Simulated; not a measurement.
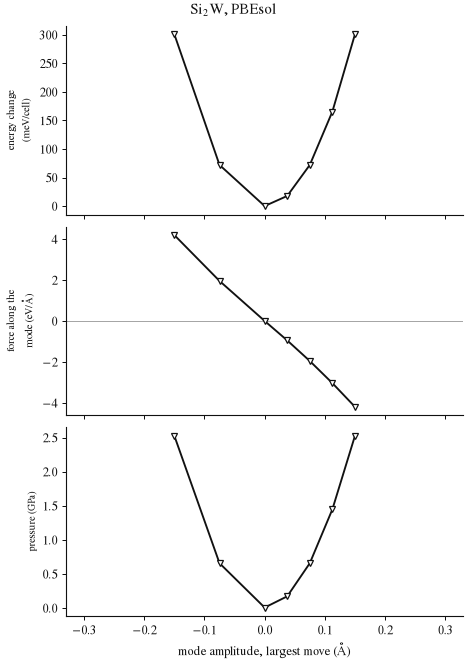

The picture above shows the energy change, force along the mode and pressure against mode amplitude for Si₂W, space group I4/mmm (No. 139).

Starting cell:
```
CELL_PARAMETERS angstrom
0.00000 3.20250 0.00000
1.60125 1.60125 -3.90787
-4.80375 1.60125 -3.90787
ATOMIC_POSITIONS crystal
Si 0.33450 0.99825 0.33275
Si 0.33450 0.49825 0.83275
Si 0.66550 0.50175 0.16725
Si 0.66550 0.00175 0.66725
W 0.00000 0.00000 0.00000
W 0.00000 0.50000 0.50000
```

Displacement pattern for amplitude 1 (x, y, z for each atom, in the order of the cell):
| atom | x | y | z |
| --- | --- | --- | --- |
| Si1 | 0.00 | 0.03 | 0.00 |
| Si2 | 0.00 | −0.03 | 0.00 |
| Si3 | 0.00 | −0.03 | 0.00 |
| Si4 | 0.00 | 0.03 | 0.00 |
| W5 | 0.00 | −1.00 | 0.00 |
| W6 | 0.00 | 1.00 | 0.00 |

Method: a normal mode of the cell frozen into a crystal at growing amplitude, by plane-wave density functional theory with PAW datasets, free energies less that of the undisturbed cell, pressure positive in compression; scalar-relativistic. Level: PBEsol, no spin polarisation.

wave cutoff 420 eV; k mesh 16×16×16; occupations Gaussian; smearing width 0.15 eV; k shift (0, 0, 0) (mesh steps); start relaxed.

The points at mode amplitude −0.225, −0.075, 0.15 and 0.3 follow from computed ones by symmetry.

The points at mode amplitude −0.3000 Å, −0.2250 Å, 0.1875 Å, 0.2250 Å, 0.2625 Å and 0.3000 Å are left out of the plot. What values does the calculation give there?

```json
{"mode amplitude, largest move (Å)": "-0.3000", "energy change (meV/cell)": "1311.4", "force along the mode (eV/Å)": "9.4", "pressure (GPa)": "9.478"}
{"mode amplitude, largest move (Å)": "-0.2250", "energy change (meV/cell)": "707.9", "force along the mode (eV/Å)": "6.7", "pressure (GPa)": "5.495"}
{"mode amplitude, largest move (Å)": "0.1875", "energy change (meV/cell)": "480.7", "force along the mode (eV/Å)": "-5.4", "pressure (GPa)": "3.879"}
{"mode amplitude, largest move (Å)": "0.2250", "energy change (meV/cell)": "707.9", "force along the mode (eV/Å)": "-6.7", "pressure (GPa)": "5.495"}
{"mode amplitude, largest move (Å)": "0.2625", "energy change (meV/cell)": "984.2", "force along the mode (eV/Å)": "-8.0", "pressure (GPa)": "7.364"}
{"mode amplitude, largest move (Å)": "0.3000", "energy change (meV/cell)": "1311.4", "force along the mode (eV/Å)": "-9.4", "pressure (GPa)": "9.478"}
```

Timing: 9 of the runs behind this (PBEsol single point; inputs of 6 atoms) needed 28 to 31 s of wall time each (median 30 s), on 2 threads of AMD EPYC 9R45 (Zen 5). Launch command: `dft run input.yaml --threads 2 --pin off --max-ram 5120MiB --backend cpu --events-out ev --progress --plain --runs-dir out`. The hosts were shared with other jobs. The program was a development build.
